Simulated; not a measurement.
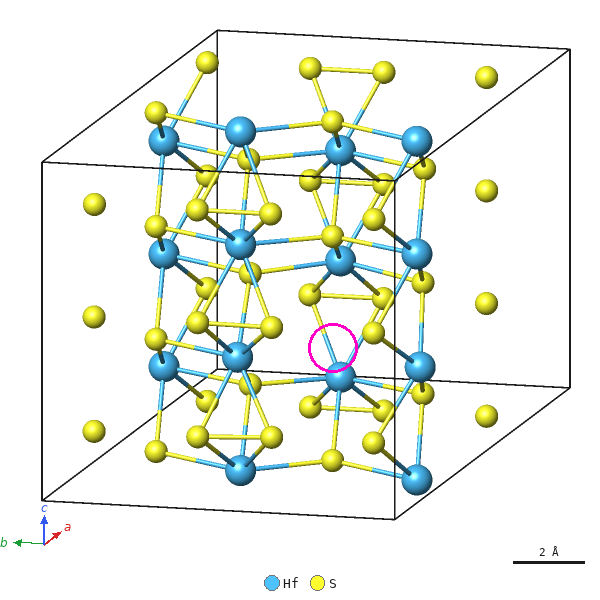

Drawn in the ball-and-stick manner and seen from a general direction. One supercell is framed, with atoms on its boundary repeated. The host is HfS3, in a cell of 48 sites, and the cell carries a charge of +1. A ring marks the defect's site.

**Identify the point defect.**

A sulfur vacancy. Around the empty site lie four Hf at about 2.6 to 2.8 Å.

Computational set-up: DFT PBEsol, scalar-relativistic, plane waves, PAW, a basis cut at 420 eV, a 2×2×2 mesh of k-points, Gaussian smearing of 0.01 eV, collinear spins.

**Is the defect magnetic?**

Yes, a net moment of 1.0 μB per cell in this solution.

The atoms were relaxed in the host's cell with DFT PBEsol, scalar-relativistic, plane waves, PAW.

The PBEsol relaxation behind this (47 atoms in its input) took 2.5 min of wall time on 4 threads of Intel Xeon Platinum 8488C (Sapphire Rapids), with a peak memory of 5.4 GiB. The machine was shared, so the time is rough. The program was a development build.
